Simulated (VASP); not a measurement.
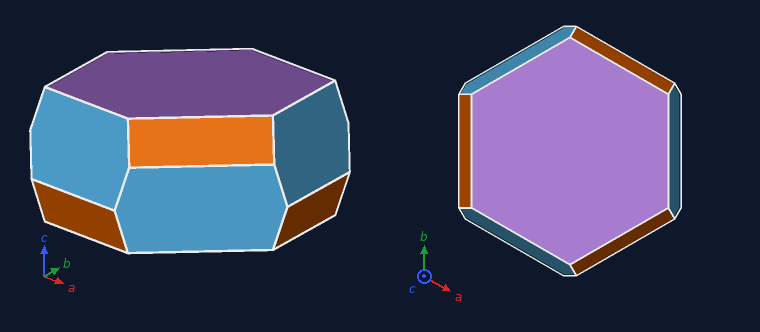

Two views of one computed crystal shape (BFDH rule; symmetry-equivalent faces share a colour; the right view looks down the c axis). A face and its opposite count as equivalent. Forms under 0.4 % of the area are left out.

Which crystal system and Laue class does the shape show?

Answer. Trigonal, Laue class -3m. A BFDH shape is always centrosymmetric and shows few forms, so it can't tell the point group within that class, and the other Laue class of the same system could look alike. It was computed for KNaCl2 in R-3m, with forms {003}, {101} and {012}.

Source: a cell listed in the Materials Project, as set up for an electronic-structure calculation.

The PBE single point behind this (4 atoms in its input) needed 8.8 min of wall time on one MPI rank of Intel Xeon Platinum 8259CL (Skylake/Cascade Lake). The host was shared with other jobs, which can slow a run.
